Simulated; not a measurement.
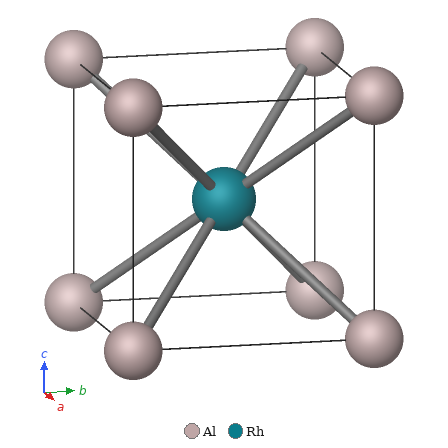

System: AlRh, space group Pm-3m (No. 221). The picture shows the conventional cell.

Structure:
```yaml
crystal:
  lattice:
    - [3.00100, 0.00000, 0.00000]
    - [0.00000, 3.00100, 0.00000]
    - [0.00000, 0.00000, 3.00100]
  atoms:
    - { symbol: Al, position: [0.00000, 0.00000, 0.00000] }
    - { symbol: Rh, position: [0.50000, 0.50000, 0.50000] }
```

Method: volume, enthalpy and cell of a crystal along a series of hydrostatic pressures at zero temperature, keeping its symmetry; changes are against the given cell; the k mesh follows the cell and the gap; plane waves with PAW datasets, Γ-centred k mesh. Level: PBE, no spin polarisation.

wave cutoff 420 eV; occupations Gaussian; k mesh at zero pressure 14×14×14; smearing width at zero pressure 0.1 eV.

The change of b equals the change of a; the change of c equals the change of a.

Predict the volume change and change of a against applied pressure. The applied pressure takes the values −1, 0, 1, 4, 12, 25, 50, 90 GPa.

The volume change falls from 0.51 % at applied pressure −1 GPa to −22.72 % at 90 GPa. The change of a falls from 0.17 % at applied pressure −1 GPa to −8.23 % at 90 GPa. The solid is metallic at every point.

```csv
applied pressure (GPa),volume change (%),change of a (%)
-1,0.51,0.17
0,0.00,0.00
1,-0.52,-0.17
4,-1.97,-0.66
12,-5.27,-1.79
25,-9.67,-3.33
50,-15.90,-5.61
90,-22.72,-8.23
```

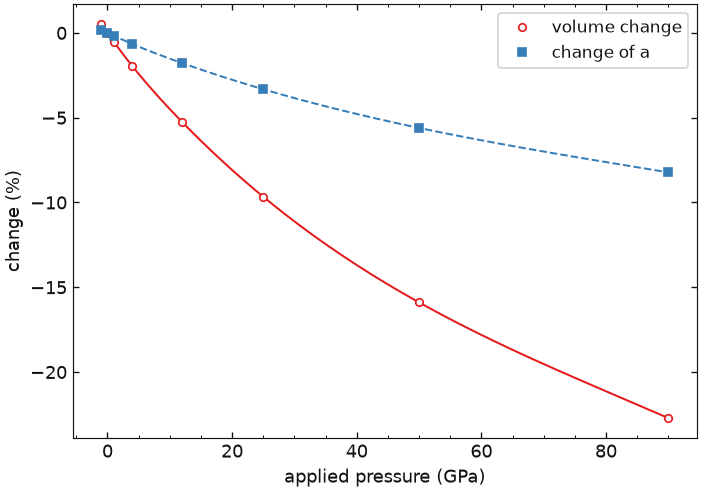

Limits of the calculation: far from the equilibrium volume.

Timing: 8 timed runs behind this (inputs of 2 atoms) took 1.1 to 11 s of wall time each (median 8.3 s), on 1 to 4 threads of AMD EPYC 9R45 (Zen 5), where recorded. Among them: PBE cell relaxation, 1.1 s on 4 threads. Some hosts were shared with other jobs. The program was a development build.
